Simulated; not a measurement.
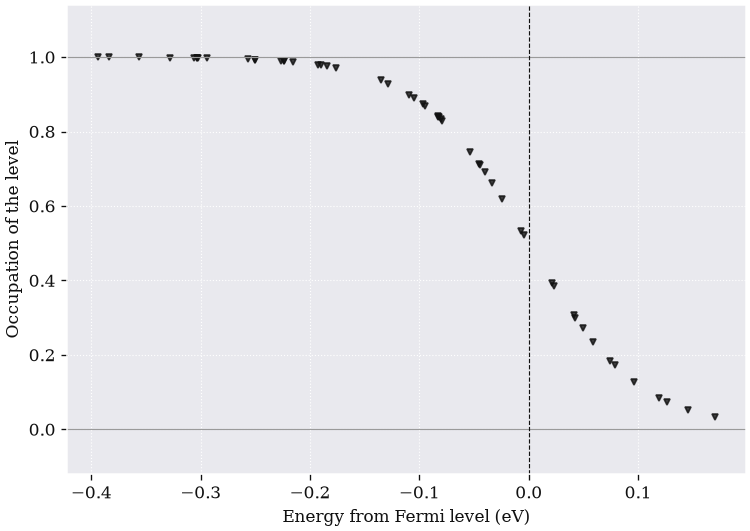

Occupations of the one-electron levels of the k mesh against their energy, from a run on Pd, space group P6_3/mmc (No. 194), 2 atoms in the cell, with the program.

Name the smearing function and its width.

Answer. Fermi-Dirac smearing with a width of 0.05 eV. The occupations stay between 0 and 1 and have long exponential tails; the slope at the Fermi level is 1/(4 × width).

The run behind this (2 atoms in its input) took 9.3 s of wall time on one thread of Arm Neoverse V1. The host was shared with other jobs. The program was a development build.
